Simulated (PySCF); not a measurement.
**As: 7 runs along one coordinate**

System: As (R-3m, 2 atoms in the cell).
Method: Kohn-Sham DFT of a periodic cell in Gaussian orbitals, LDA, DZVP-MOLOPT-SR/GTH-PBE, no spin polarisation (PySCF 2.14.0).

The 7 runs differ only in the geometry, by an even scaling of the cell at fixed fractional positions. The structure derives from an entry of the Crystallography Open Database.

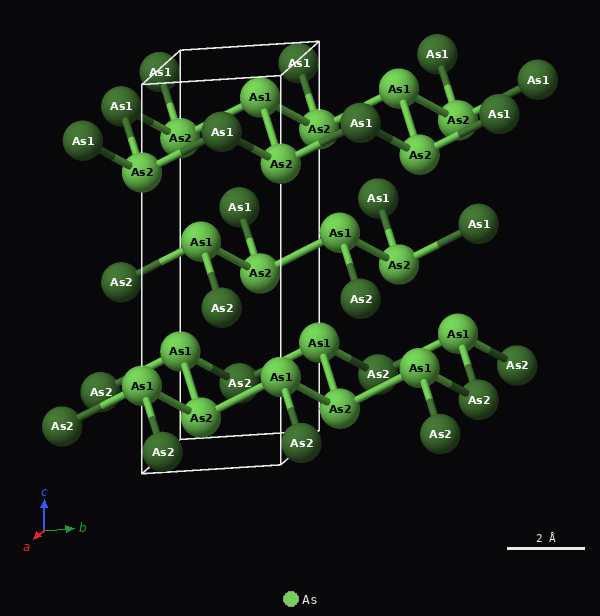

Figure 1. The structure of run 4 (ball-and-stick view of the cell 3 times as large as that of the calculation, set on its symmetry axes, repeated 1 × 2 × 1, seen slightly off an axis; neighbours outside the cell are drawn fainter; atoms are numbered from 1 in the order of the input). An atom can appear more than once, as a periodic image.

### Input file of run 4
```python
import json
import numpy as np
from pyscf.pbc import gto, scf, dft, df
from pyscf.pbc.tools import pyscf_ase
from ase.io import read

atoms = read('As.xyz')
cell = pyscf_ase.cell_from_ase(atoms)
cell.basis = 'DZVP-MOLOPT-SR-GTH-q5'
cell.pseudo = 'GTH-PBE-q5'
cell.ke_cutoff = 50  # hartree
cell.exp_to_discard = 0.02
cell.precision = 1e-08
cell.max_memory = 5880  # MB
cell.verbose = 4
cell.build()

res = {}
kpts = cell.make_kpts([6, 6, 6])
mf = dft.KRKS(cell, kpts, xc='LDA_X,LDA_C_PW')
mf = mf.multigrid_numint()
mf = mf.smearing(sigma=0.00183747, method='fermi')  # hartree
mf.conv_tol = 1e-07
mf.max_cycle = 60

atoms.calc = pyscf_ase.PySCF(method=mf)
print('ASE energy = %.8f eV' % atoms.get_potential_energy())
mf = atoms.calc.method_scan
res.update(converged=bool(mf.converged), e_tot=mf.e_tot, nelec=cell.nelectron, nao=cell.nao, mesh=list(map(int, cell.mesh)), a=cell.lattice_vectors().tolist(), coords=cell.atom_coords().tolist(),
           mo_energy=[np.real(x).tolist() for x in mf.mo_energy], mo_occ=[np.real(x).tolist() for x in mf.mo_occ])
res.update(e_free=mf.e_free, e_zero=mf.e_zero)
res.update(kpts=cell.get_scaled_kpts(kpts).tolist())
res['parts'] = {k: float(np.real(v)) for k, v in mf.scf_summary.items() if np.isscalar(v)}
json.dump(res, open('results.json', 'w'))
if not mf.converged:
    raise SystemExit('SCF not converged')

print('levels (eV)')
for i, kp in enumerate(res['kpts'][:40]):
    print('k %7.4f %7.4f %7.4f  ' % tuple(kp), ' '.join('%.3f' % (x * 27.211386) for x in res['mo_energy'][i][:10]))

# Mulliken populations
dm, s = np.asarray(mf.make_rdm1()), np.asarray(mf.get_ovlp())
sites = cell.aoslice_by_atom()[:, 2:]
tot = np.einsum('kij,kji->i', dm, s).real / len(kpts)
res['mulliken'] = [cell.atom_charge(i) - tot[a0:a1].sum() for i, (a0, a1) in enumerate(sites)]
print('Mulliken charges', np.round(res['mulliken'], 5))
res['done'] = True
json.dump(res, open('results.json', 'w'))
```

### File As.xyz of run 4
```
2
Lattice="1.8807968987 1.0858785957 3.5140619945 -1.8807968987 1.0858785957 3.5140619945 0.0000000000 -2.1717571915 3.5140619945" Properties=species:S:1:pos:R:3 pbc="T T T"
As     0.0000000000      0.0000000000      2.3825340323
As     0.0000000000     -0.0000000001      8.1596519512
```

Command:
```bash
OMP_NUM_THREADS=4 python -u run.py > log
```

Run 2 has the same physical settings and fractional positions; its lattice vectors (Å) are:
```
   1.855378    1.071203    3.466569
  -1.855378    1.071203    3.466569
   0.000000   -2.142406    3.466569
```

### Results, with one run withheld

```csv
run,volume per atom (Å³),"free energy per atom, from the lowest run given (meV)"
1,20.239,47.10
2,20.669,?
3,21.100,13.29
4,21.530,4.33
5,21.961,0.05
6,22.392,0.00
7,22.822,3.77
```

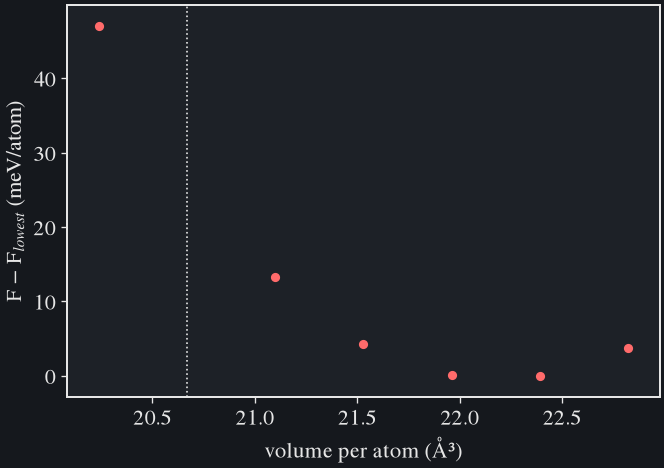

Figure 2. Free energy per atom of the runs given; the dotted line marks run 2.

Fit the runs given and predict run 2.

A cubic polynomial in V^(−2/3) (the Birch–Murnaghan form), fitted to the 6 runs given, misses them by at most 0.01 meV per atom. With x = V^(−2/3) − 0.12875 Å⁻², it reads F = 2.746 + 3109.1 x + 7.4791e+05 x² − 1.3115e+05 x³ (meV per atom). At run 2 it gives 27.38 meV per atom, and the run itself gives 27.40. The fit has its minimum at 22.181 Å³ per atom, where V d²F/dV² gives 77.1 GPa. Cell shape and fractional positions are held, so this is the stiffness under even scaling; the relaxed bulk modulus wasn't computed.

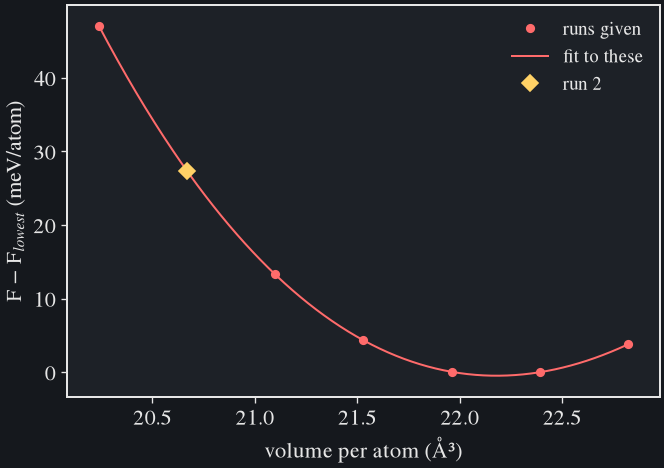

Figure 3. The fit and the withheld run.

### Output, shortened to warnings, some set-up lines, iterations and results (run 2)
```
[...]
cycle= 1 E= -12.5950530473353  delta_E= -0.018  |g|= 0.579  |ddm|= 35.2
cycle= 2 E= -12.5958183180083  delta_E= -0.000765  |g|= 0.398  |ddm|= 4.74
cycle= 3 E= -12.5964041794865  delta_E= -0.000586  |g|= 0.0406  |ddm|= 1.64
cycle= 4 E= -12.5964112535874  delta_E= -7.07e-06  |g|= 0.00081  |ddm|= 0.183
cycle= 5 E= -12.5964112483069  delta_E= 5.28e-09  |g|= 3.25e-05  |ddm|= 0.00403
    sigma = 0.00183747  Optimized mu = 0.306081310958  entropy = 0.0450702053296
nelec by numeric integration = 10.000000000000004
    Total E(T) = -12.5964112479521  Free energy = -12.5964940631022  E0 = -12.5964526555272
Extra cycle  E= -12.5964112479521  delta_E= 3.55e-10  |g|= 6.27e-06  |ddm|= 0.000235
converged SCF energy = -12.5964112479521
ASE energy = -342.76580893 eV
levels (eV)
k  0.0000  0.0000  0.0000   -7.229 2.663 5.740 6.151 6.151 9.813 11.247 11.247 15.504 15.504
k -0.0000 -0.0000  0.1667   -6.855 1.338 5.469 5.855 6.313 10.074 10.826 10.926 14.503 15.366
k -0.0000 -0.0000  0.3333   -5.722 -1.192 5.241 5.400 7.087 8.863 9.426 10.006 16.224 16.733
k  0.0000  0.0000  0.5000   -4.366 -3.114 5.217 5.307 7.850 7.926 8.464 9.581 18.013 18.853
k -0.0000 -0.0000  0.6667   -5.722 -1.192 5.241 5.400 7.087 8.863 9.426 10.006 16.224 16.733
k -0.0000 -0.0000  0.8333   -6.855 1.338 5.469 5.855 6.313 10.074 10.826 10.926 14.503 15.366
k -0.0000  0.1667  0.0000   -6.855 1.338 5.469 5.855 6.313 10.074 10.826 10.926 14.503 15.366
k  0.0000  0.1667  0.1667   -6.773 1.267 4.665 5.373 7.227 9.578 10.533 12.052 14.900 16.165
k -0.0000  0.1667  0.3333   -5.944 -0.352 4.011 4.590 6.530 10.220 11.128 11.539 13.839 17.465
k -0.0000  0.1667  0.5000   -4.494 -2.524 3.470 4.615 6.172 9.901 10.199 11.635 15.799 18.390
k -0.0000  0.1667  0.6667   -4.816 -2.146 3.364 5.524 6.406 8.988 9.431 12.071 15.866 17.523
k -0.0000  0.1667  0.8333   -6.177 -0.054 4.243 6.205 6.399 9.153 9.744 11.729 14.148 16.615
k -0.0000  0.3333  0.0000   -5.722 -1.192 5.241 5.400 7.087 8.863 9.426 10.006 16.224 16.733
k -0.0000  0.3333  0.1667   -5.944 -0.352 4.011 4.590 6.530 10.220 11.128 11.539 13.839 17.465
k  0.0000  0.3333  0.3333   -5.474 -0.476 2.912 4.296 4.816 9.935 12.847 13.344 15.445 18.134
k  0.0000  0.3333  0.5000   -4.437 -1.726 2.041 3.947 4.511 11.088 12.606 13.876 14.563 19.612
k -0.0000  0.3333  0.6667   -3.366 -3.178 1.853 4.792 4.853 10.952 11.020 14.493 15.136 16.631
k  0.0000  0.3333  0.8333   -4.816 -2.146 3.364 5.524 6.406 8.988 9.431 12.071 15.866 17.523
k  0.0000  0.5000  0.0000   -4.366 -3.114 5.217 5.307 7.850 7.926 8.464 9.581 18.013 18.853
k  0.0000  0.5000  0.1667   -4.494 -2.524 3.470 4.615 6.172 9.901 10.199 11.635 15.799 18.390
k  0.0000  0.5000  0.3333   -4.437 -1.726 2.041 3.947 4.511 11.088 12.606 13.876 14.563 19.612
k -0.0000  0.5000  0.5000   -4.295 -1.643 1.969 3.785 3.877 9.551 14.075 16.025 16.054 19.074
k  0.0000  0.5000  0.6667   -4.437 -1.726 2.041 3.947 4.511 11.088 12.606 13.876 14.563 19.612
k  0.0000  0.5000  0.8333   -4.494 -2.524 3.470 4.615 6.172 9.901 10.199 11.635 15.799 18.390
[...]
```

Time and hardware: 7 timed runs behind this (inputs of 2 atoms) took 82 to 98 s of wall time each (median 88 s), on 4 threads of AMD EPYC (Zen 3). The hosts were shared with other jobs.
